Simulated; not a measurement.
Cell and atoms:

```xyz
8
Lattice="5.8991 0.0000 0.0000 0.0000 5.8991 0.0000 0.0000 0.0000 5.8991" Properties=species:S:1:pos:R:3 pbc="T T T"
Mg    0.0000    0.0000    0.0000
Te    2.9495    0.0000    0.0000
Mg    0.0000    2.9495    2.9495
Te    2.9495    2.9495    2.9495
Mg    2.9495    0.0000    2.9495
Te    0.0000    0.0000    2.9495
Mg    2.9495    2.9495    0.0000
Te    0.0000    2.9495    0.0000
```

**Characterise the structure given above.**

The solid is MgTe. Space group Fm-3m (No. 225), lattice face-centred cubic. Its structure type: rock salt (NaCl type). In the cell are 4 Mg, 4 Te, which makes 4 formula units. The Mg atoms are each bonded to six Te in an octahedral arrangement at 2.95 Å. Te is linked to six Mg in an octahedral arrangement at 2.95 Å. The bonds build a three-dimensional framework.

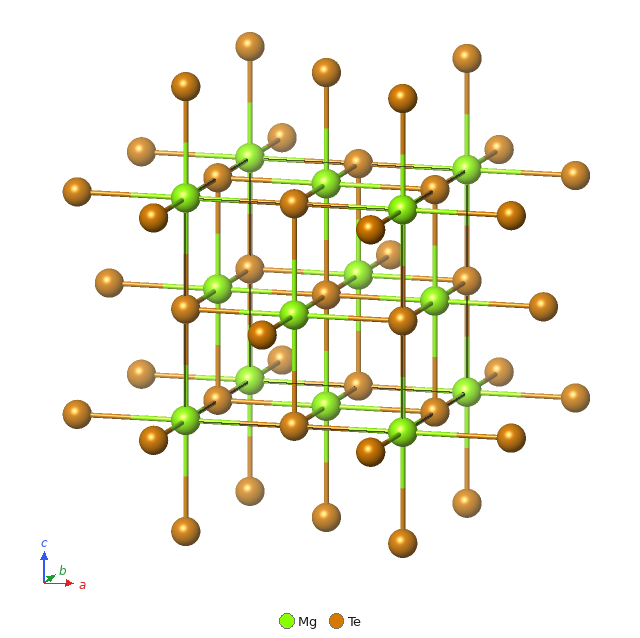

We look at a ball-and-stick model of the crystal slightly off an axis. The frame is the conventional unit cell; atoms at its boundary are shown with their periodic copies. Some atoms of the next cells are drawn as well. Colours: magnesium green, tellurium orange.

Origin of the cell: a structure listed in the Materials Project. The cell was then strained or its atoms displaced on purpose. A calculation with the program used it as input.

Timing: the r2SCAN single point behind this (2 atoms in its input) took 1.1 s of wall time on 4 threads of Intel Xeon Platinum 8488C (Sapphire Rapids), with a peak memory of 0.53 GiB. Command: `dft run input.yaml --threads 4 --pin off --max-ram 4608MiB --backend cpu --events-out ev --progress --plain --runs-dir out`. The host was shared, so the time is rough. The program was a development build.
